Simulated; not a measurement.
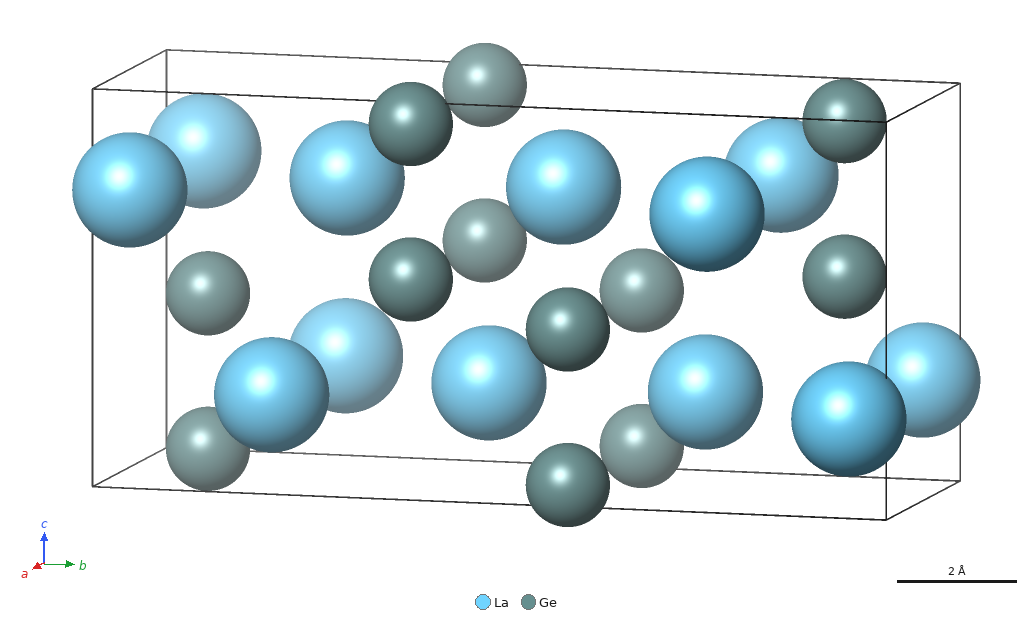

Shown here is a spheres-only view of the crystal, taken slightly off an axis. Atoms at the boundary of the conventional unit cell (the box) are drawn once for each face, edge or corner they touch.

LaGe, space group Cmcm (No. 63), a = 4.587 Å, b = 13.898 Å, c = 6.781 Å, α = 90.00°, β = 90.00°, γ = 90.00°. Source of the structure: a structure as deposited in the Crystallography Open Database. Earlier steps of the study may have refined or changed the cell and positions. It was run through an electronic-structure code as a DFT input.

This one geometry was computed with an electronic-structure code (DFT, plane waves, PAW) at four levels of theory: LDA, PBE with spin-orbit coupling, r2SCAN and PBEsol.

**Which level gives the highest pressure at this volume, and what does that say about its equilibrium volume?**

Highest: PBE with spin-orbit coupling (0.0 GPa) and r2SCAN (-0.2 GPa), which points to the largest equilibrium volume. Lowest, with the smallest volume: LDA (-4.6 GPa). Levels within 0.5 GPa of each other can't be told apart.

**How does the band gap change with the level of theory?**

All levels give a metal.

**Collect the results in a table.**

| level | cutoff (eV) | k-mesh of the run's cell | gap (eV) | pressure (GPa) |
| --- | --- | --- | --- | --- |
| LDA | 420 | 8×8×4 | metal | -4.6 |
| PBE with spin-orbit coupling | 420 | 8×8×4 | metal | 0.0 |
| r2SCAN | 500 | 8×8×4 | metal | -0.2 |
| PBEsol | 420 | 8×8×4 | metal | -2.9 |

Gaps are taken on the k-mesh, the band path or extra points of each run.

Wall times with 8 atoms in the input: LDA single point, 16 s; PBEsol single point, 18 s; r2SCAN single point, 34 s; PBE single point with spin-orbit coupling, 2.8 min. They ran on 4 threads of Intel Xeon Platinum 8488C (Sapphire Rapids). Launch command: `dft run input.yaml --threads 4 --pin off --max-ram 8192MiB --backend cpu --events-out ev --progress --plain --runs-dir out`. Each time covers all that its run computed. The hosts were shared, so the times are rough. The program was a development build.
